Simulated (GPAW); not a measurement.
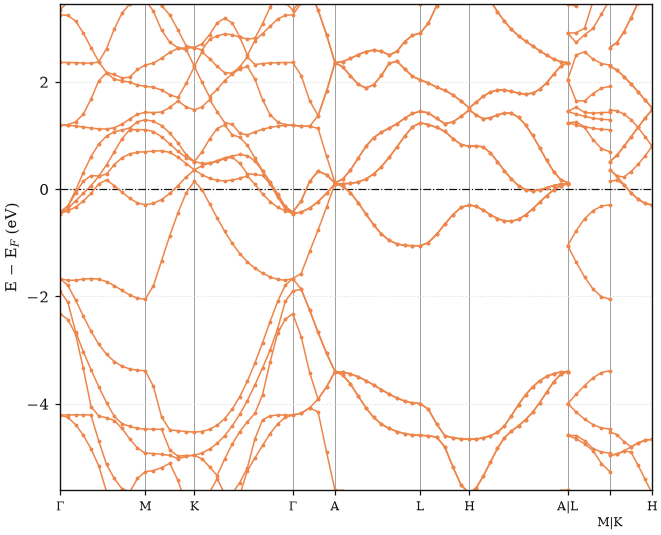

Band structure of NiAs-type TiSe, space group P6_3/mmc, 4 atoms in the cell (a = 3.559 Å, c = 6.220 Å (hexagonal axes)). GPAW; PBEsol, PAW data sets generated in the run's folder for this functional, no spin polarisation, no spin-orbit coupling, 7×7×4 k mesh, 600 eV cutoff, Fermi-Dirac smearing of 0.05 eV. Energies are counted from the Fermi level.

A metal: 5 bands cross the Fermi level along this path. Bands cross the Fermi level on Γ–M, M–K, K–Γ, Γ–A, A–L, H–A and K–H, and not on L–H and L–M. At Γ the nearest levels lie 0.43 eV below and 1.19 eV above the Fermi level.

Spin-orbit coupling is left out, which matters for Se. The k mesh is thin for a metal, so its Fermi level is uncertain. Bands are joined in order of energy, so crossings between the computed points show as kinks or gaps.

Run time: the PBEsol band structure behind this (4 atoms in its input) took 2.2 min on one thread of Arm Neoverse V2. The host was shared, so the time is rough.
